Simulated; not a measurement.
Start from this file.

```xyz
3
Lattice="3.4600 0.0000 0.0000 -1.7300 2.9964 0.0000 0.0000 0.0000 6.7020" Properties=species:S:1:pos:R:3 pbc="T T T"
Hg    0.0000    0.0000    0.0000
Hg    1.7300    0.9988    2.2340
Hg    0.0000    1.9976    4.4680
```

What does this file describe?

Answer. The element is mercury. Its lattice is rhombohedral (trigonal R), its space group R-3m (No. 166). The cell holds three atoms. Around each Hg lie six Hg at 3.00 Å. The bonds build a three-dimensional framework.

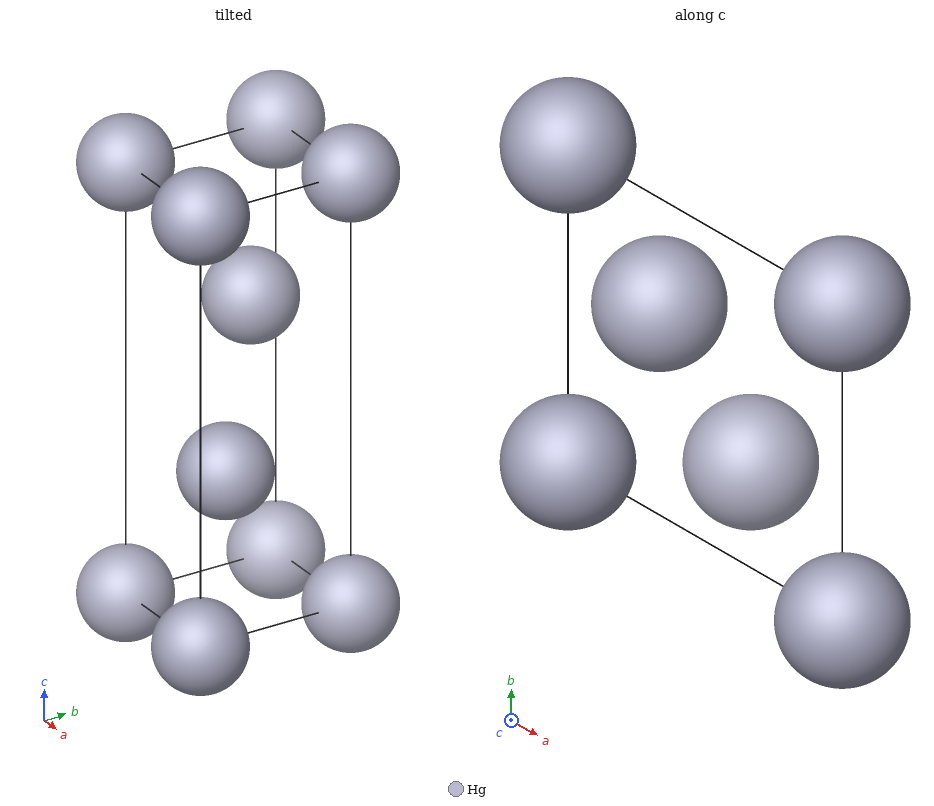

The crystal in a spheres-only representation, seen slightly off an axis and along the c axis. The edges of the conventional unit cell are marked.

Provenance: a structure as deposited in the Crystallography Open Database. Earlier steps of the study may have refined or changed the cell and positions. A calculation with the program used it as input.

Time and hardware: the PBEsol single point behind this took 11 s on one thread (processor not recorded). Launch command: `dft run input.yaml --threads 1 --pin off --max-ram 1228MiB --backend cpu --events-out ev --progress --plain --runs-dir out`. The program was a development build.
